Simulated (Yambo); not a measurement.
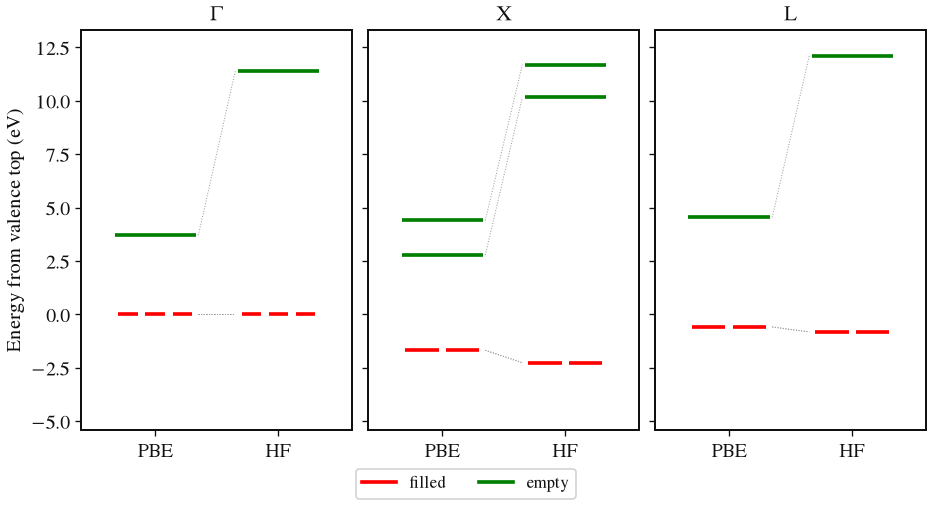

Levels at Γ, X and L in PBE and in HF, each set counted from its own valence top. Only the states that were corrected are drawn, so degenerate partners can be missing.

System: rocksalt MgS, space group Fm-3m, 2 atoms in the primitive cell; cubic a = 5.203 Å. Starting point: PBE, PseudoDojo 0.4.1 SR PBE standard, no spin polarisation, no spin-orbit coupling, 6×6×6 k mesh, 1143 eV cutoff, fixed occupations (Yambo 5.3.0). Many-body step: HF with cutoff of exchange and Vxc 84 Ry.

### By how much does the gap open?

Over the k points that were corrected, the smallest gap goes from 2.79 eV in PBE (Γ to X) to 10.16 eV in HF (Γ to X), a change of +7.37 eV (+265 %).

### Is the correction a rigid shift of the empty levels?

Counted from the valence top, the lowest empty level moves by +7.71 eV at Γ, +7.37 eV at X and +7.55 eV at L; over the 16 points that were corrected the shifts run from +7.37 to +8.06 eV: a spread of 0.69 eV on a mean of 7.73 eV, so one scissor shift doesn't describe this level. Only two empty levels a point were corrected, so a higher one could drop under them. The top filled level also moves against the valence top, by −0.58 eV at X.

| k point | PBE direct gap (eV) | HF direct gap (eV) |
| --- | --- | --- |
| Γ | 3.71 | 11.42 |
| X | 4.46 | 12.42 |
| L | 5.13 | 12.92 |

Hartree-Fock has no screening and overstates gaps by far. The k mesh is thin for exact exchange.

Run time: the Yambo run behind this (2 atoms in its input) took 30 s of wall time on one thread of Arm Neoverse V1. The host was shared, so the time is rough. The ground-state run before it isn't counted.
